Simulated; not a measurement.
## NaSr₂IO₆: field-gradient calculation (part 2 of 2)

The same run, continued: NaSr₂IO₆ (P2₁/c, 20 atoms in the cell); DFT, PBE, plane-wave PAW, default files, scalar-relativistic, no spin polarisation; cutoff 420 eV, 5×4×3 k-mesh, Fermi–Dirac smearing of 0.02 eV. The structure derives from a Materials Project entry.

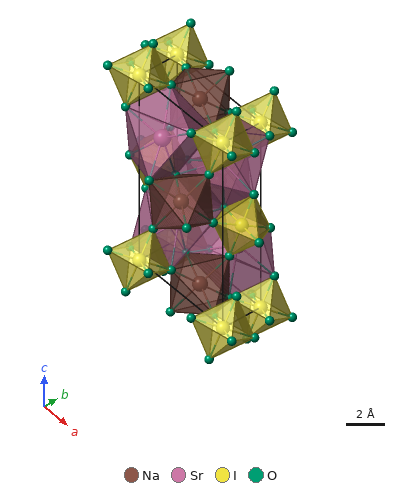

*The structure (polyhedral view of the cell of the calculation, set on other vectors, seen slightly off an axis; polyhedra are completed across the faces of the cell).*

### Output, continued
```
  k-point 1: bands = ["-40.9475", "-40.9475", "-39.4466", "-39.4466", "-39.4423", "-39.4423", "-39.3969", "-39.3968", "-39.3911", "-39.3911", "-39.3869", "-39.3869", "-24.5485", "-24.5415", "-24.5215", "-24.5162", "-13.0051", "-12.9981", "-12.9228", "-12.9223", "-12.9201", "-12.9200", "-12.7951", "-12.7816", "-9.7703", "-9.7637", "-9.6531", "-9.6488", "-9.5556", "-9.5302", "-8.5790", "-8.5055", "-8.3309", "-8.3262", "-6.6425", "-6.6313", "-6.5812", "-6.5770", "-6.5478", "-6.5263", "-6.4766", "-6.4691", "-6.3880", "-6.3597", "-6.3009", "-6.2556", "-2.2562", "-1.9863", "2.2604", "2.2739", "2.2746", "2.2931", "2.3109", "2.3677", "4.5444", "4.8998", "5.0517", "5.0900", "5.1534", "5.2709", "5.5952", "5.8864", "5.9785", "6.0366", "6.0607", "6.2331", "6.4838", "6.5106", "6.5625", "6.5794", "6.6879", "6.7197", "6.7815", "6.7825", "6.8289", "6.8520", "7.3807", "7.3818", "7.5508", "7.5844", "7.6650", "7.6693", "11.1267", "11.6380", "14.1540", "14.3033", "14.4772", "14.5178", "14.7204", "14.8109", "14.9119", "15.0664", "15.2859", "15.3993", "15.4106", "15.6895", "15.9118", "15.9329", "16.1499", "16.1890", "16.5555", "16.6286"]
  k-point 2: bands = ["-40.9475", "-40.9475", "-39.4466", "-39.4466", "-39.4423", "-39.4423", "-39.3968", "-39.3968", "-39.3911", "-39.3911", "-39.3869", "-39.3869", "-24.5477", "-24.5342", "-24.5280", "-24.5170", "-13.0244", "-13.0046", "-12.9251", "-12.9248", "-12.9193", "-12.9171", "-12.7808", "-12.7715", "-9.7990", "-9.7627", "-9.6445", "-9.6263", "-9.5998", "-9.5868", "-8.5340", "-8.4717", "-8.3624", "-8.3271", "-6.6300", "-6.6018", "-6.5767", "-6.5541", "-6.5525", "-6.5040", "-6.4768", "-6.4669", "-6.3732", "-6.3575", "-6.2977", "-6.2816", "-2.2397", "-1.8537", "2.1653", "2.2057", "2.2927", "2.3471", "2.3540", "2.4523", "4.5551", "4.9374", "5.0339", "5.0615", "5.0749", "5.1470", "5.5079", "5.8696", "5.9142", "5.9692", "6.1207", "6.2260", "6.3703", "6.4553", "6.4646", "6.5245", "6.6237", "6.6972", "6.7374", "6.7937", "6.8243", "6.8500", "7.3307", "7.3417", "7.5313", "7.5509", "7.6724", "7.6876", "11.1946", "11.8980", "14.3110", "14.3271", "14.5249", "14.6292", "14.8795", "14.9245", "15.1236", "15.1908", "15.3520", "15.6409", "15.7020", "15.7209", "15.8552", "16.0650", "16.1152", "16.2089", "16.5647", "16.7948"]
  k-point 23: bands = ["-40.9475", "-40.9475", "-39.4466", "-39.4466", "-39.4423", "-39.4423", "-39.3968", "-39.3968", "-39.3911", "-39.3911", "-39.3869", "-39.3869", "-24.5372", "-24.5372", "-24.5252", "-24.5252", "-12.9688", "-12.9688", "-12.9257", "-12.9257", "-12.9191", "-12.9191", "-12.8468", "-12.8468", "-9.8002", "-9.8002", "-9.7115", "-9.7115", "-9.5663", "-9.5663", "-8.5461", "-8.5461", "-8.2463", "-8.2463", "-6.5678", "-6.5678", "-6.5457", "-6.5457", "-6.5136", "-6.5136", "-6.4209", "-6.4209", "-6.3902", "-6.3902", "-6.3105", "-6.3105", "-1.8701", "-1.8701", "2.2324", "2.2324", "2.2928", "2.2928", "2.4700", "2.4700", "4.4314", "4.4314", "4.9804", "4.9804", "5.3054", "5.3054", "5.5498", "5.5498", "5.8084", "5.8084", "6.0509", "6.0509", "6.1322", "6.1322", "6.3938", "6.3938", "6.5807", "6.5807", "6.7023", "6.7023", "6.7542", "6.7542", "7.3412", "7.3412", "7.3892", "7.3892", "7.7469", "7.7469", "11.8541", "11.8541", "14.7843", "14.7843", "15.0044", "15.0044", "15.3567", "15.3567", "15.5145", "15.5145", "15.6245", "15.6245", "15.9954", "15.9954", "16.2850", "16.2850", "16.4462", "16.4462", "16.6143", "16.6143"]
--- Löwdin populations: 20 sites ---
  site symbol       q [e]
     0     Na      8.3124
     1     Na      8.3124
     2     Sr      8.2747
     3     Sr      8.2747
     4     Sr      8.2747
     5     Sr      8.2747
     6      I     13.8941
     7      I     13.8941
     8      O      7.0471
     9      O      7.0471
    10      O      7.0471
    11      O      7.0471
    12      O      7.0466
    13      O      7.0466
    14      O      7.0466
    15      O      7.0466
    16      O      7.0453
    17      O      7.0453
    18      O      7.0453
    19      O      7.0453
  spilling = 0.011781 (of n_electrons = 164.000000)
```

### File populations.tsv
```
# site	symbol	l	j	q
# orbitals = lowdin
# n_electrons = 164.000000
# spilling = 0.011781
0	Na	0_2S	-	1.986378
0	Na	0_3S	-	0.330659
0	Na	1_2P	-	5.995397
1	Na	0_2S	-	1.986378
1	Na	0_3S	-	0.330659
1	Na	1_2P	-	5.995397
2	Sr	0_4S	-	1.963940
2	Sr	0_5S	-	0.327433
2	Sr	1_4P	-	5.983333
3	Sr	0_4S	-	1.963940
3	Sr	0_5S	-	0.327433
3	Sr	1_4P	-	5.983333
4	Sr	0_4S	-	1.963940
4	Sr	0_5S	-	0.327433
4	Sr	1_4P	-	5.983333
5	Sr	0_4S	-	1.963940
5	Sr	0_5S	-	0.327433
5	Sr	1_4P	-	5.983333
6	I	0_5S	-	1.402577
6	I	1_5P	-	2.492874
6	I	2_4D	-	9.998645
7	I	0_5S	-	1.402577
7	I	1_5P	-	2.492874
7	I	2_4D	-	9.998645
8	O	0_2S	-	1.845312
8	O	1_2P	-	5.201821
9	O	0_2S	-	1.845312
9	O	1_2P	-	5.201821
10	O	0_2S	-	1.845312
10	O	1_2P	-	5.201821
11	O	0_2S	-	1.845312
11	O	1_2P	-	5.201821
12	O	0_2S	-	1.844325
12	O	1_2P	-	5.202275
13	O	0_2S	-	1.844325
13	O	1_2P	-	5.202275
14	O	0_2S	-	1.844325
14	O	1_2P	-	5.202275
15	O	0_2S	-	1.844325
15	O	1_2P	-	5.202275
16	O	0_2S	-	1.844911
16	O	1_2P	-	5.200379
17	O	0_2S	-	1.844911
17	O	1_2P	-	5.200379
18	O	0_2S	-	1.844911
18	O	1_2P	-	5.200379
19	O	0_2S	-	1.844911
19	O	1_2P	-	5.200379
```

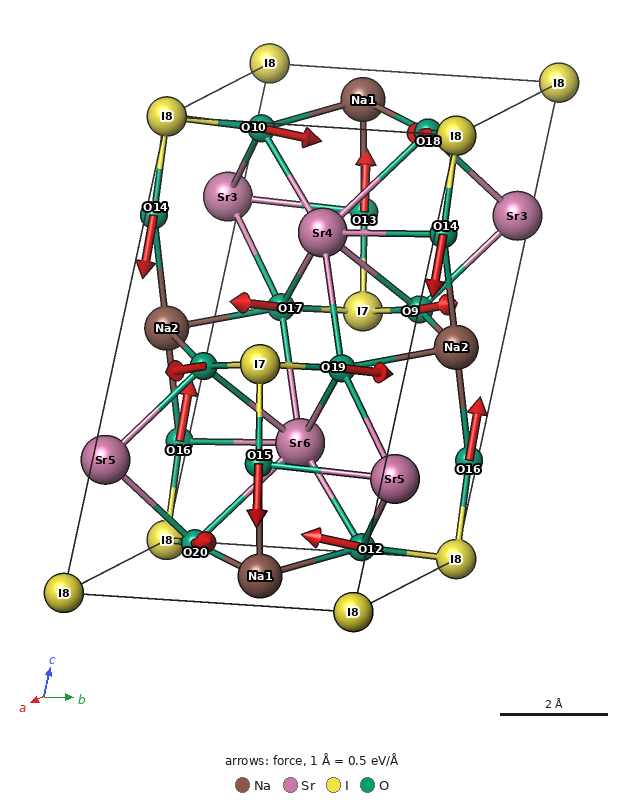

*Forces on the atoms as red arrows (ball-and-stick view of the cell of the calculation, set on other vectors, seen slightly off an axis; atoms are numbered from 1 in the order of the input); the smallest are left out.*

The largest act on O17, O18, O19, O20 (0.63 eV/Å); O13, O14, O15, O16 (0.62 eV/Å); O9, O10, O11, O12 (0.61 eV/Å). The geometry is not a stationary point of this energy.

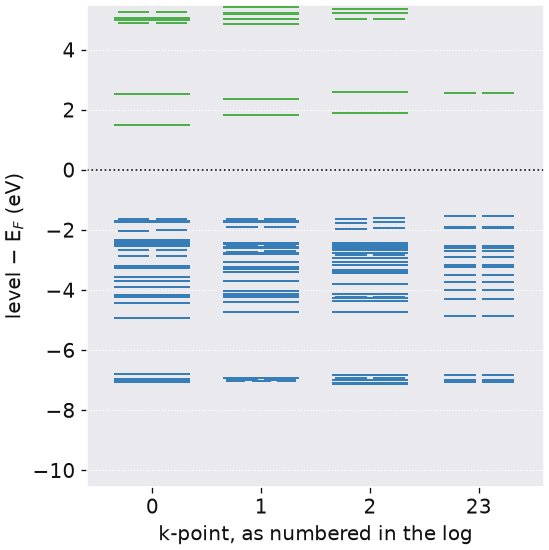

*Kohn–Sham levels near the Fermi level (dotted) at the few k-points that the log prints; levels within 0.02 eV of each other stand side by side.*

Among these points the highest filled and lowest empty levels are 3.04 eV apart, which is the gap on the mesh.

The run was set up as follows.

### Input
```yaml
crystal:
  lattice:
    - [5.7499516502, 0.0, 0.0]
    - [0.0, 5.801741, 0.0]
    - [-5.7449108648, 0.0, 8.1270633556]
  atoms:
    - { symbol: Na, position: [0.5, 0.5, 0.0] }
    - { symbol: Na, position: [0.5, 0.0, 0.5] }
    - { symbol: Sr, position: [0.75641296, 0.96362473, 0.24925954] }
    - { symbol: Sr, position: [0.24358704, 0.46362473, 0.25074046] }
    - { symbol: Sr, position: [0.24358704, 0.03637527, 0.75074046] }
    - { symbol: Sr, position: [0.75641296, 0.53637527, 0.74925954] }
    - { symbol: I, position: [0.0, 0.5, 0.5] }
    - { symbol: I, position: [0.0, 0.0, 0.0] }
    - { symbol: O, position: [0.14605474, 0.23889795, 0.46064899] }
    - { symbol: O, position: [0.85394526, 0.73889795, 0.03935101] }
    - { symbol: O, position: [0.85394526, 0.76110205, 0.53935101] }
    - { symbol: O, position: [0.14605474, 0.26110205, 0.96064899] }
    - { symbol: O, position: [0.70563191, 0.51996196, 0.27499146] }
    - { symbol: O, position: [0.29436809, 0.01996196, 0.22500854] }
    - { symbol: O, position: [0.29436809, 0.48003804, 0.72500854] }
    - { symbol: O, position: [0.70563191, 0.98003804, 0.77499146] }
    - { symbol: O, position: [0.22665231, 0.68976549, 0.46649421] }
    - { symbol: O, position: [0.77334769, 0.18976549, 0.03350579] }
    - { symbol: O, position: [0.77334769, 0.31023451, 0.53350579] }
    - { symbol: O, position: [0.22665231, 0.81023451, 0.96649421] }
kpoints:
  mp_grid: { grid: [5, 4, 3] }
scf:
  occupations: { method: fermi_dirac, width: 0.02 }
hamiltonian:
  xc: pbe
  pseudopotentials: { kind: paw }
output:
  forces: true
  stress: true
  populations: true
  efg:
    quadrupole_moments_barn: { Na: 0.104, Sr: 0.305, I: -0.68822, O: -0.02558 }
    contact_densities: true
```

Run as:
```bash
dft run input.yaml --threads 1 --pin off --max-ram 3072MiB --backend cpu --events-out ev --progress --plain --runs-dir out
```

### Results in brief

```tsv
quantity	value
outcome	converged
space group (tolerance 0.01 Å)	P2₁/c (14)
electrons treated	164
free energy	−38990.3959 eV
Fermi energy	9.289 eV
gap on the k-point mesh	3.04 eV
pressure	5.26 GPa
field gradient V_zz (10²¹ V/m²)	Na −0.13, Na −0.13, Sr −4.04, Sr −4.04, Sr −4.04, Sr −4.04, I −0.17, I −0.17 (the first 8 of 20 sites)
largest force (length of the vector)	0.630 eV/Å
hardware	1 thread of Intel Xeon @ 2.50GHz (Skylake/Cascade Lake), 189 GiB of memory available, shared host
wall time	1.9 min
peak memory	0.9 GiB
```

### Remarks

The program warns: the field gradients leave out spin–orbit coupling. The cell is under a pressure of 5.3 GPa at this level, so it is not at its volume of zero pressure.
